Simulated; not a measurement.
**ScAl8Ga7P16 (cell charge −1, with a compensating background) (cell with a defect): density, localisation and related maps**

Input file:

```
crystal:
  lattice:
    - [0.0, 7.792150286, 5.5019999376]
    - [0.0, -7.792150286, 5.5019999376]
    - [7.792150286, 0.0, -5.5019999376]
  atoms:
    - { symbol: Al, position: [0.7500735967, -0.0016940566, 0.2525320468] }
    - { symbol: Al, position: [0.4983059434, 0.2500735967, 0.2525320468] }
    - { symbol: Al, position: [0.0016940566, 0.7542261034, 0.2517676533] }
    - { symbol: Al, position: [0.2542261034, 0.5016940566, 0.2517676533] }
    - { symbol: Al, position: [0.4975415498, 0.7457738966, 0.7474679532] }
    - { symbol: Al, position: [0.7499264033, 0.5024584502, 0.7482323467] }
    - { symbol: Al, position: [0.2457738966, -0.0024584502, 0.7474679532] }
    - { symbol: Al, position: [0.0024584502, 0.2499264033, 0.7482323467] }
    - { symbol: Sc, position: [0.75, 0.25, 0.0], spin: 0.2 }
    - { symbol: Ga, position: [0.497239853, 0.5024038375, 0.0] }
    - { symbol: Ga, position: [0.0024038375, -0.002760147, 0.0] }
    - { symbol: Ga, position: [0.25, 0.75, 0.0] }
    - { symbol: Ga, position: [0.4975961625, -0.0024038375, 0.4948360155] }
    - { symbol: Ga, position: [0.75, 0.75, 0.5] }
    - { symbol: Ga, position: [0.25, 0.25, 0.5] }
    - { symbol: Ga, position: [0.002760147, 0.502760147, 0.5051639845] }
    - { symbol: P, position: [0.7506762246, -0.0003904561, 0.501257869] }
    - { symbol: P, position: [0.4996095439, 0.2506762246, 0.501257869] }
    - { symbol: P, position: [-0.0016483251, 0.7494183556, 0.498742131] }
    - { symbol: P, position: [0.2494183556, 0.4983516749, 0.498742131] }
    - { symbol: P, position: [0.4997367507, 0.7521199123, 0.0] }
    - { symbol: P, position: [0.7502965368, 0.5145936086, 0.0], spin: 0.2 }
    - { symbol: P, position: [0.2521199123, -0.0002632493, 0.0] }
    - { symbol: P, position: [0.0145936086, 0.2502965368, 0.0], spin: 0.2 }
    - { symbol: P, position: [0.7497034632, 0.2497034632, 0.2642970718], spin: 0.2 }
    - { symbol: P, position: [0.5016483251, 0.5003904561, 0.2510666807] }
    - { symbol: P, position: [1.0003904561, 1.0016483251, 0.2510666807] }
    - { symbol: P, position: [0.2478800877, 0.7478800877, 0.2476168384] }
    - { symbol: P, position: [0.4854063914, 0.9854063914, 0.7357029282], spin: 0.2 }
    - { symbol: P, position: [0.7493237754, 0.7505816444, 0.7489333193] }
    - { symbol: P, position: [0.2505816444, 0.2493237754, 0.7489333193] }
    - { symbol: P, position: [1.0002632493, 0.5002632493, 0.7523831616] }
  host:
    lattice:
      - [3.896075143, 0.0, 0.0]
      - [0.0, 3.896075143, 0.0]
      - [0.0, 0.0, 5.5019999376]
    atoms:
      - { symbol: Al, position: [0.5, 0.5, 0.5] }
      - { symbol: Ga, position: [0.0, 0.0, 0.0] }
      - { symbol: P, position: [0.0, 0.5, 0.2511565549] }
      - { symbol: P, position: [0.5, 0.0, 0.7488434451] }
total_charge: -1
basis:
  ecutwfc: 420
  xc_grid: 2
kpoints:
  mp_grid: { grid: [3, 3, 3], shift: [0.0, 0.0, 0.0] }
hamiltonian:
  xc: pbe
scf:
  occupations: { method: gaussian, width: 0.01 }
output:
  forces: true
  stress: false
  eigenvalues: true
  populations: true
  charged_corrections:
    defect_position: [0.75, 0.25, 0.0]
    epsilon: [[11.5754, 0.0, 0.0], [0.0, 11.5754, 0.0], [0.0, 0.0, 11.6347]]
  write_density: true
  write_potential: true
  elf: true
  volumetric_format: npy
magnetization:
  spin_polarized: true
relax:
  adjacent_minimum: "off"
  f_tol: 0.025
  max_steps: 45
```

Launched as:

```sh
dft run input.yaml --threads 4 --pin off --max-ram 10240MiB --backend cpu --events-out ev --progress --plain --runs-dir out
```

The fields are those of the run's last geometry, not of the input's.

Spin-polarised.

These are results of an electronic-structure code, DFT PBE, scalar-relativistic, plane waves, PAW, not measurements.

The density is the valence pseudo-density of a PAW calculation; it isn't the true density close to the nuclei.

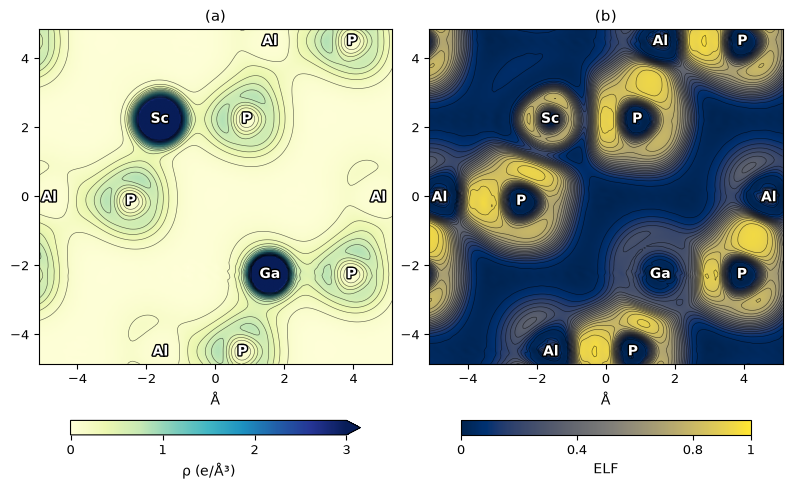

Figure 1. (a) valence pseudo-density; (b) ELF on the (101̄) plane of the calculation cell.

What does the map show?

Atoms in the plane: Al, Sc, Ga and P.
Al–P (2.37 Å): ρ at the midpoint is about 0.52 e/Å³; the ELF peaks at about 0.95 between the atoms.
Ga–P (2.38 Å): ρ is about 0.52 e/Å³ halfway; the ELF peaks at about 0.90 in the valence shell of P, 0.7 Å from its nucleus, and is about 0.75 at the midpoint.
Sc–P (2.52 Å): ρ at the midpoint is about 0.43 e/Å³; the ELF peaks at about 0.90 in the valence shell of P, 0.8 Å from its nucleus, and is about 0.60 at the midpoint.
The density dies away to nearly zero in the voids.
The features right at Sc lie inside the PAW spheres, where the map follows smoothed inner orbitals and isn't to be read closely.

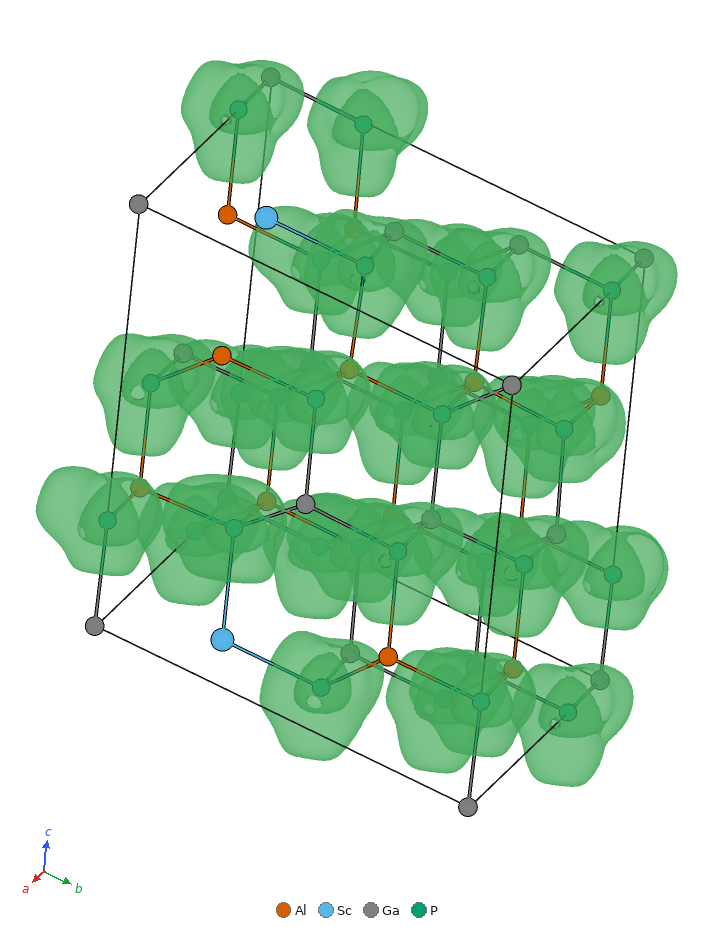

Figure 2. Isosurface of the electron localisation function at 0.7 (green), seen slightly off an axis. Only the valence region is drawn (cores and ρ < 0.01 e/Å³ removed). Sticks mark near contacts.

What do the ELF domains correspond to?

At this value the surface marks out 16 regions on P in which the atom's valence shell and bonds are merged, counted in one cell of 32 atoms. Any copies at cell faces, edges or corners count once. Along the contacts the grid gives the following. Al–P (2.36 Å): the ELF peaks at about 0.95 between the atoms. Ga–P (2.37 Å): the ELF peaks at about 0.90 in the valence shell of P, 0.7 Å from its nucleus, and is about 0.75 at the midpoint.

Does the calculation give a band gap?

It has no gap at the Fermi level in this calculation.

Timing: a run of the PBE relaxation behind this (32 atoms in its input) needed 1.8 min of wall time on 4 threads of Intel Xeon Platinum 8259CL (Skylake/Cascade Lake), with a peak memory of 2.5 GiB. The machine was shared, so the time is rough. The program was a development build.
